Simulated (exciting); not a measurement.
Input of the run:

```xml
<input>
  <title>ScAs</title>
  <structure speciespath="./" tshift="false">
    <crystal scale="1">
      <basevect>0.000000000000 5.162731772478 5.162731772478</basevect>
      <basevect>5.162731772478 0.000000000000 5.162731772478</basevect>
      <basevect>5.162731772478 5.162731772478 0.000000000000</basevect>
    </crystal>
    <species speciesfile="As.xml" rmt="2">
      <atom coord="0.500000000000 0.500000000000 0.500000000000"/>
    </species>
    <species speciesfile="Sc.xml" rmt="2">
      <atom coord="0.000000000000 0.000000000000 0.000000000000"/>
    </species>
  </structure>
  <groundstate do="fromscratch" ngridk="8 8 8" rgkmax="9" gmaxvr="14" lmaxapw="10" lmaxmat="10" lmaxvr="8" xctype="LDA_PW" stype="Fermi Dirac" swidth="0.00183747" nempty="14" ValenceRelativity="iora*" epsengy="1e-05" epspot="1e-05" maxscl="60" outputlevel="low"/>
  <properties>
    <bandstructure>
      <plot1d>
        <path steps="80">
          <point coord="0 0 0" label="G"/>
          <point coord="0.5 0 0.5" label="X"/>
          <point coord="0.5 0.25 0.75" label="W"/>
          <point coord="0.375 0.375 0.75" label="K"/>
          <point coord="0 0 0" label="G"/>
          <point coord="0.5 0.5 0.5" label="L"/>
          <point coord="0.625 0.25 0.625" label="U"/>
          <point coord="0.5 0.25 0.75" label="W"/>
          <point coord="0.5 0.5 0.5" label="L"/>
          <point coord="0.375 0.375 0.75" label="K" breakafter="true"/>
          <point coord="0.625 0.25 0.625" label="U"/>
          <point coord="0.5 0 0.5" label="X"/>
        </path>
      </plot1d>
    </bandstructure>
    <dos nwdos="300" winddos="-0.6 0.5" inttype="tetra" ngrdos="100" nsmdos="0"/>
  </properties>
</input>
```

System: rocksalt ScAs, space group Fm-3m (No. 225), 2 atoms in the primitive cell.

Computed with exciting sodium: LDA, all-electron LAPW+lo, shipped species files, valence relativity iora*, no spin polarisation, no spin-orbit coupling, 8×8×8 k mesh, Fermi-Dirac smearing of 0.05 eV.

What does the calculation give for the electronic structure? The path is Γ–X–W–K–Γ–L–U–W–L–K|U–X.

A metal: 4 bands cross the Fermi level along this path. Bands cross the Fermi level on Γ–X, X–W, K–Γ, Γ–L and U–X, and not on W–K, L–U, U–W, W–L and L–K. At X the nearest levels lie 0.54 eV below and 2.10 eV above the Fermi level. The density of states at the Fermi level is about 0.28 per eV and cell (mean within 0.25 eV), or 0.14 per atom.

Spin-orbit coupling is left out, which matters for As. Bands are joined in order of energy, so crossings between the computed points show as kinks or gaps.

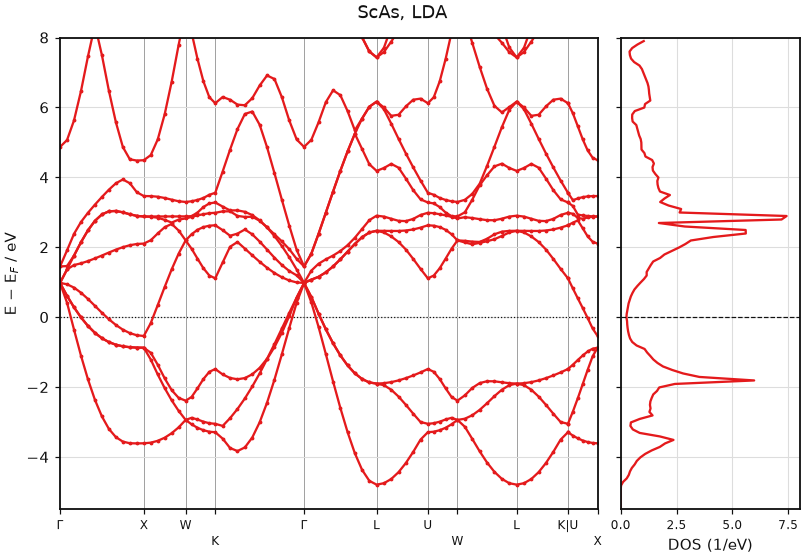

Band structure and density of states. Energies are counted from the Fermi level.

Cost: the LDA band structure behind this (2 atoms in its input) took 2.3 min (wall time) on one thread of Arm Neoverse V1. Launch command: `OMP_NUM_THREADS=1 exciting_smp`. The host was shared with other jobs.
